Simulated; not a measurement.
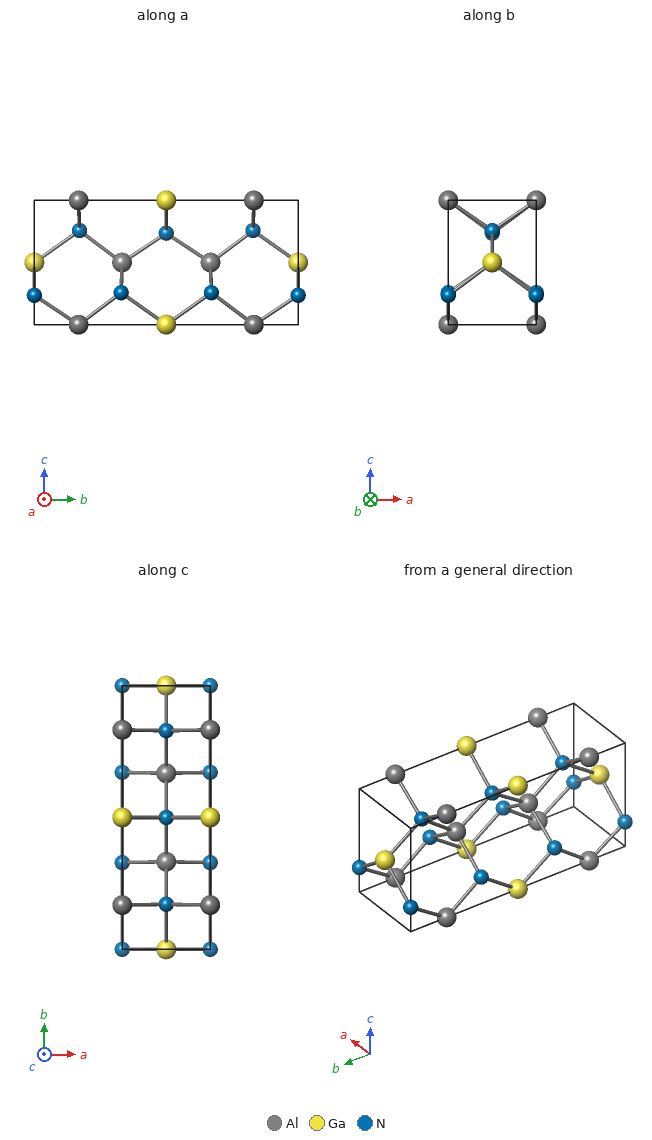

Drawn in the ball-and-stick manner and seen along the a axis, along the b axis, along the c axis and from a general direction. The wireframe shows the conventional unit cell.

Pairs joined by sticks: Al–N up to 2.40 Å, Ga–N up to 2.49 Å (cut-off distances).

### What is the formula unit?

Al$_{2}$GaN$_{3}$. The cell holds 4 Al, 2 Ga, 6 N, counting shared atoms by their share.

### Give the crystal system and centring.

Body-centred orthorhombic.

### State the space group and its number.

Imm2 (No. 44), with Al on 4d, Ga on 2b, N on 4d and N on 2a.

### How is Al coordinated?

Each Al has four N in a tetrahedral arrangement.

### What is the topology of the bonding, in broad terms?

The bonds build a three-dimensional framework.

The structure was taken from a structure listed in the Materials Project, with elements exchanged, so it need not be a known form of the compound. Earlier steps of the study may have refined or changed the cell and positions. It was run through an electronic-structure code as a DFT input.

Run time: the run behind this (6 atoms in its input) needed 18 s on one thread of Intel Xeon 6975P-C (Granite Rapids), with a peak memory of 0.55 GiB. Launch command: `dft run input.yaml --threads 1 --pin off --max-ram 2560MiB --backend cpu --events-out ev --progress --plain --runs-dir out`. The host was shared, and the program was a development build.
